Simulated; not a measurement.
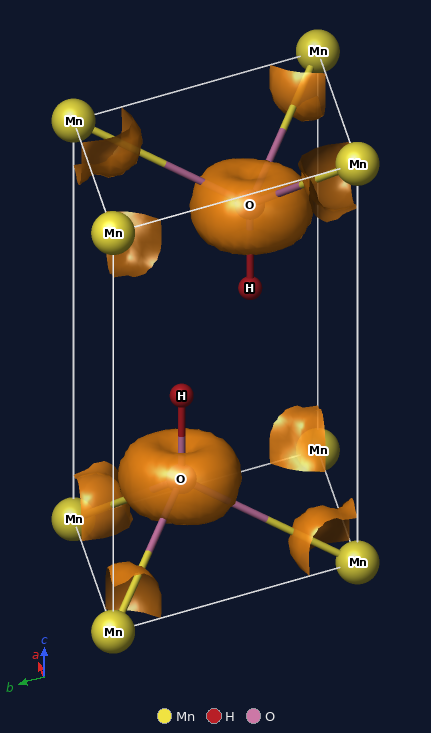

*MnH2O2. Density of the Kohn–Sham states from −0.6 to 0.0 eV about the valence-band maximum (the top of the valence band), scaled to one electron a cell: orange surface at 0.08 1/Å³, in the conventional cell seen at an oblique angle.*

Space group Cm; the calculation finds a residual pressure of about 6 GPa at this fixed cell; spin-polarised. Net moment 5.0 μB in the 5-atom cell of the calculation; other magnetic orders weren't tried. Effective Hubbard U: 3.9 eV on Mn d. The cell comes from a database of computed structures, not from a measurement.

Method: DFT PBE+U, scalar-relativistic, plane waves, PAW.

In a PAW calculation such maps are meaningful between the atoms, not at the nuclei.

Question: What is the character of these states?

Answer: Projected on a minimal set of atomic orbitals (Löwdin), they are O 2p (60 %) and Mn 3d (40 %).
In space (atomic cells sized by Bader volumes) the density divides as O about 55 %, Mn about 45 % and H little.
It nearly vanishes midway along the shortest H–O contact.
It nearly vanishes midway along the shortest Mn–O contact.
Its net spin polarisation is +100 % (up less down).
Little of the density lies between the atoms' surroundings.

Of two timed runs behind this (inputs of 5 atoms), the shorter took 28 s of wall time and the longer 1.7 min, on 2 threads of Arm Neoverse N1. Launch command: `dft run input.yaml --threads 2 --pin off --max-ram 4096MiB --backend cpu --events-out ev --progress --plain --runs-dir out`. The hosts were shared, so the times are rough. The program was a development build.
